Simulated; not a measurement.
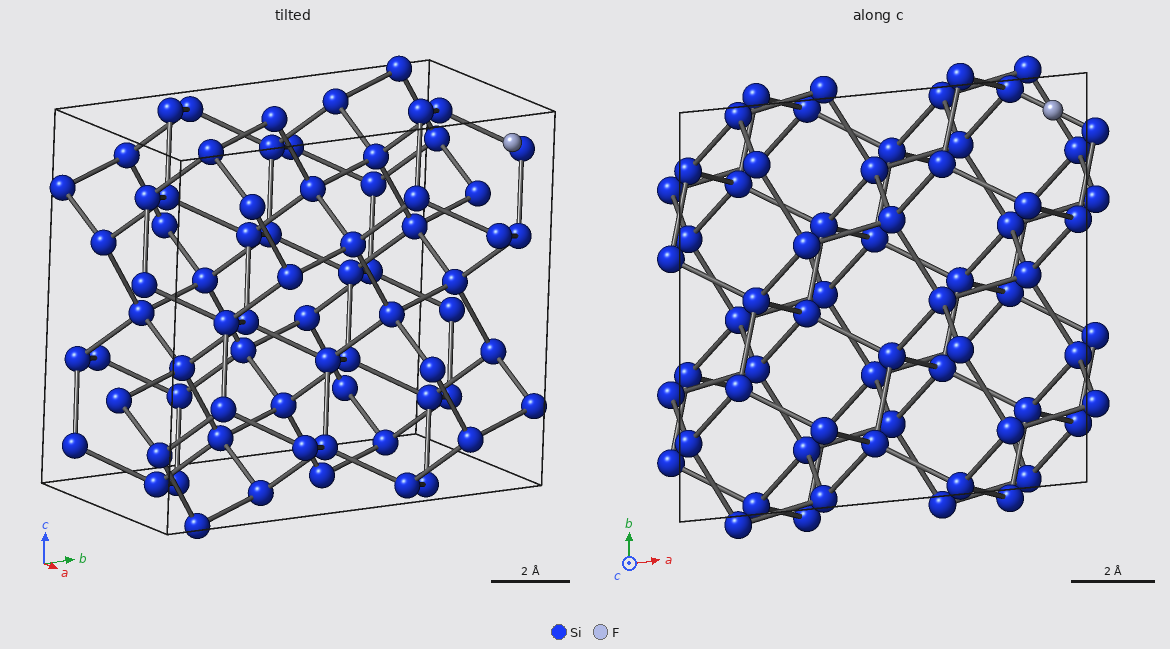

A ball-and-stick rendering, viewed slightly off an axis and along the c axis. The frame is the simulation cell; atoms at its boundary are shown with their periodic copies.

- The structure is one of Si$_{48}$F.
- The atoms follow space group R32 (No. 155); the Bravais lattice is rhombohedral (trigonal R).
- The cell holds 49 atoms (48 Si, 1 F), Z = 1.
- The neighbours of Si are four Si in a tetrahedral arrangement at about 2.4 Å.
- The bonds build a three-dimensional framework; F atoms get no bond from the drawing's distance rule.

The initial geometry was a structure listed in the Materials Project, repeated into a supercell with a point defect put in. The atoms were relaxed in a fixed cell with DFT PBE, scalar-relativistic, plane waves, PAW.

Cost: a run of the PBE relaxation behind this (49 atoms in its input) took 2.5 min of wall time on 4 threads of Arm Neoverse N1, with a peak memory of 3 GiB. The host was shared, so the time is rough. The program was a development build.
